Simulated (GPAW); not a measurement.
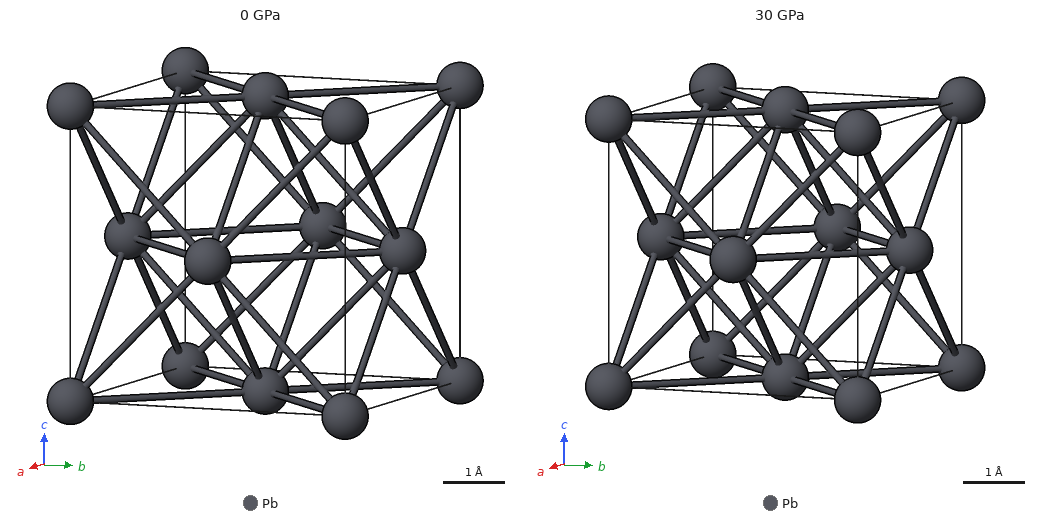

Pb, face-centred cubic (Cu type), space group Fm-3m (No. 225), relaxed (cell and atoms) under a series of hydrostatic pressures; the conventional cell is drawn at the lowest and the highest, to one scale (sticks follow a distance rule). The start was a measured structure from the Crystallography Open Database.

Alike in all runs: GPAW 26.7.0; functional PBEsol; potentials PAW data sets generated in the run's folder for this functional; cutoff 600 eV; k mesh 9 × 9 × 9 on the run's cell of 1 atom; occupations fermi-dirac, width 0.05 eV; no spin polarisation; no spin-orbit coupling.

| pressure (GPa) | volume (Å³/atom) | a (Å) |
| --- | --- | --- |
| 0.0 | 29.774 | 4.920 |
| 2.0 | ? | ? |
| 5.0 | 27.437 | 4.788 |
| 9.9 | 25.815 | 4.691 |
| 20.0 | 23.603 | 4.553 |
| 30.0 | 22.130 | 4.457 |

Q: Fit a third-order Birch-Murnaghan equation to the rows given and use it to fill in the volume that is left out.

A: The fit gives V0 = 29.80 Å³/atom, B0 = 49 GPa and B0′ = 4.9, which puts the volume at 2.0 GPa at 28.71 Å³/atom. The run gave volume 28.717 Å³/atom; a 4.861 Å.

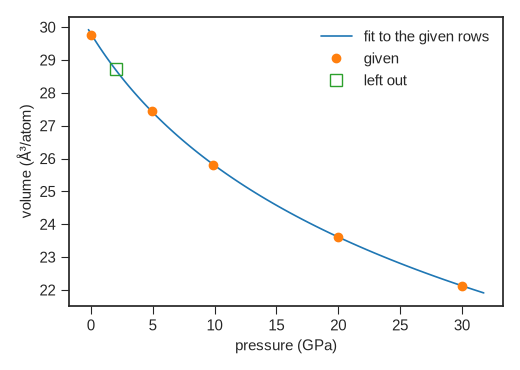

Volume against pressure, with the fit. The structure was kept in its own symmetry, so a change to another phase within this range wouldn't be seen.

Caveat: the grids may change between steps; spin-orbit coupling is left out, which matters for Pb, in volumes and forces too.

Cost: 6 timed runs behind this (PBEsol cell relaxation) needed 28 to 46 s of wall time each (median 37 s), on one thread of Intel Xeon Platinum 8259CL (Skylake/Cascade Lake). The hosts were shared with other jobs, which can slow a run.
